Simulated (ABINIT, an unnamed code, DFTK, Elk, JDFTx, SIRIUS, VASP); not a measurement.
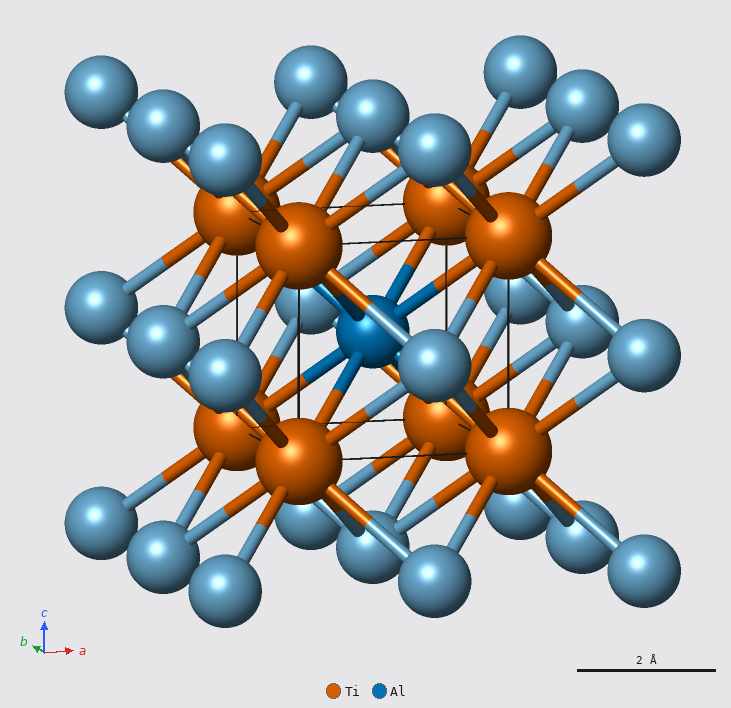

TiAl, caesium chloride (CsCl, B2) type, space group Pm-3m (No. 221), a = 3.179 Å, b = 3.179 Å, c = 3.179 Å, α = 90.00°, β = 90.00°, γ = 90.00° (16.06 Å³/atom). A ball-and-stick rendering, viewed slightly off an axis. The conventional unit cell is drawn as a box. Bonds that leave the box are completed with the atoms at their other ends, in fainter colours. The cell is a structure listed in the Materials Project. It needn't be the stable form of this composition.

The cell was scaled uniformly, at fixed shape and fractional positions, in eight programs or potential sets. Alike in all runs: functional PBE; k mesh 8 × 8 × 8 on the run's cell of 2 atoms; occupations fermi-dirac, width 0.05 eV; no spin polarisation; no spin-orbit coupling.

Energies from the unnamed code (unnamed-code PAW soft_1):

| volume (Å³/atom) | E − E(lowest point) (meV/atom) |
| --- | --- |
| 15.101 | 28.11 |
| 15.422 | 13.30 |
| 15.743 | 4.10 |
| 16.065 | 0.00 |
| 16.386 | 0.51 |
| 16.707 | 5.20 |
| 17.028 | 13.67 |

Question: Fit a third-order Birch-Murnaghan equation of state to these points.

Answer: V0 = 16.19 Å³/atom (a0 = 3.187 Å), B0 = 111 GPa and B0′ = 4.0. V0 lies 0.8 % above the volume of the cell as given.

The same fit in all programs:

| program | V0 (Å³/atom) | a0 (Å) | B0 (GPa) | B0′ |
| --- | --- | --- | --- | --- |
| unnamed code (unnamed-code PAW soft_1) | 16.19 | 3.187 | 111 | 4.0 |
| JDFTx (PseudoDojo 0.5 standard) | 16.18 | 3.187 | 111 | 4.0 |
| ABINIT (JTH PAW PBE v2.0) | 16.21 | 3.188 | 112 | 3.9 |
| SIRIUS (PseudoDojo 0.4.1 standard) | 16.18 | 3.187 | 111 | 4.0 |
| VASP (PBE potentials, release 64 Ti_sv, Al) | 16.19 | 3.187 | 111 | 4.0 |
| Elk (all-electron) | ? | ? | ? | ? |
| DFTK (PseudoDojo 0.4.1 standard) | 16.18 | 3.186 | 112 | 4.0 |
| unnamed-code LAPW (all-electron) | 16.18 | 3.187 | 111 | 4.0 |

Question: What does Elk (all-electron) give?

Answer: V0 = 16.18 Å³/atom, a0 = 3.187 Å, B0 = 111 GPa and B0′ = 4.0. The other rows span 16.18 to 16.21 Å³/atom and 111 to 112 GPa.

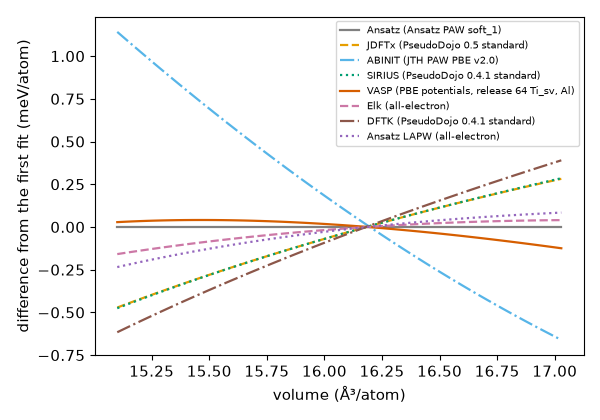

Each fitted curve, counted from its own minimum, less that of the unnamed code (unnamed-code PAW soft_1). With one functional throughout, the spread comes from potentials, basis sets and numerical settings; B0′ is uncertain by a few tenths over so narrow a range.

Wall-clock times with 2 atoms in the input, where recorded: PBE equation of state in the unnamed code (2 runs), 5.5 to 39 s each on one thread. They ran on various Arm Neoverse and Intel Xeon processors. The times give a sense of scale. The hosts were shared with other jobs. The unnamed code was a development build.
